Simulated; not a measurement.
# ScCuO₂: what the fields show

```cif
data_structure
_symmetry_space_group_name_H-M 'P 1'
_symmetry_Int_Tables_number 1
_cell_length_a 3.2462
_cell_length_b 3.2462
_cell_length_c 11.5007
_cell_angle_alpha 90.000
_cell_angle_beta 90.000
_cell_angle_gamma 120.000
_cell_volume 104.95
loop_
_atom_site_label
_atom_site_type_symbol
_atom_site_fract_x
_atom_site_fract_y
_atom_site_fract_z
_atom_site_occupancy
Cu1 Cu 0.33333 0.66667 0.25000 1
Cu2 Cu 0.66667 0.33333 0.75000 1
Sc1 Sc 0.00000 0.00000 0.00000 1
Sc2 Sc 0.00000 0.00000 0.50000 1
O1 O 0.33333 0.66667 0.08955 1
O2 O 0.66667 0.33333 0.58955 1
O3 O 0.33333 0.66667 0.41045 1
O4 O 0.66667 0.33333 0.91045 1
```

Space group P6₃/mmc; computed pressure about −5 GPa in this cell; computed without spin polarisation.

Theory: DFT, PAW plane waves, r2SCAN.

In a PAW calculation such maps are meaningful between the atoms, not at the nuclei.

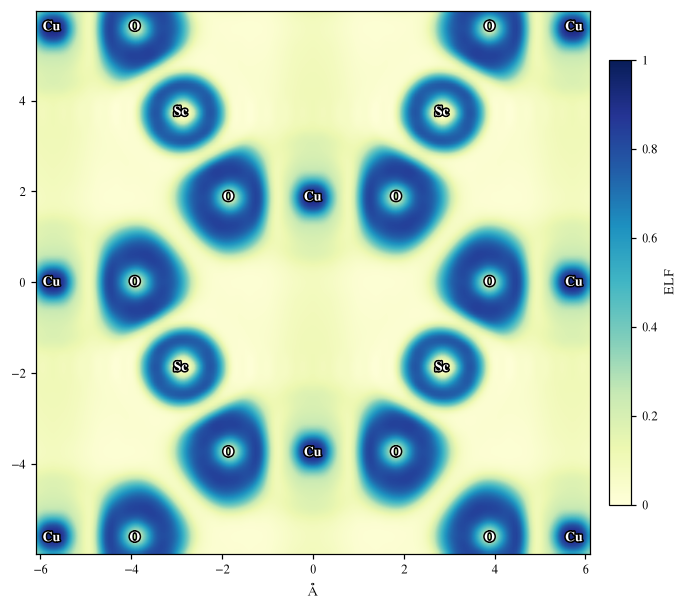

Figure 1. Electron localisation function on the (110) plane of the conventional cell.

> Read the bonding off the picture.

- The section cuts through Cu, Sc and O sites.
- Cu–O (1.85 Å): the ELF peaks at about 0.85 in the valence shell of O, 0.6 Å from its nucleus, and is about 0.25 at the midpoint: no localised pair shows between them.
- Sc–O (2.14 Å): the ELF peaks at about 0.85 in the valence shell of O, 0.6 Å from its nucleus, and is about 0.15 at the midpoint; no localised pair shows between them.
- The features right at Cu and Sc lie inside the PAW spheres, where the map follows smoothed inner orbitals and isn't to be read closely.

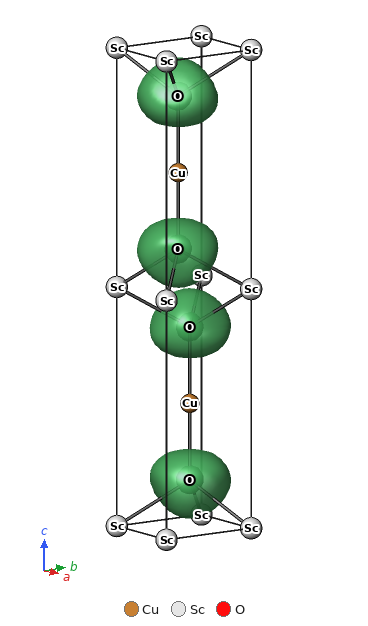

Figure 2. Isosurface of the electron localisation function at 0.65 (green), seen slightly off an axis. Core shells are left out. Sticks mark near contacts.

> What do the ELF domains correspond to?

The surface consists of four regions wrapped around O (the valence shell of each), counted in one cell of 8 atoms. Regions shared between cells count once.

> What Bader charges does the calculation give?

Electrons move from Sc towards O. Bader charges: Cu +0.58, Sc +2.10 and O −1.34 e.

Time and hardware: the run behind this (8 atoms in its input) took 1.7 min on one thread (processor not recorded). The program was a development build.
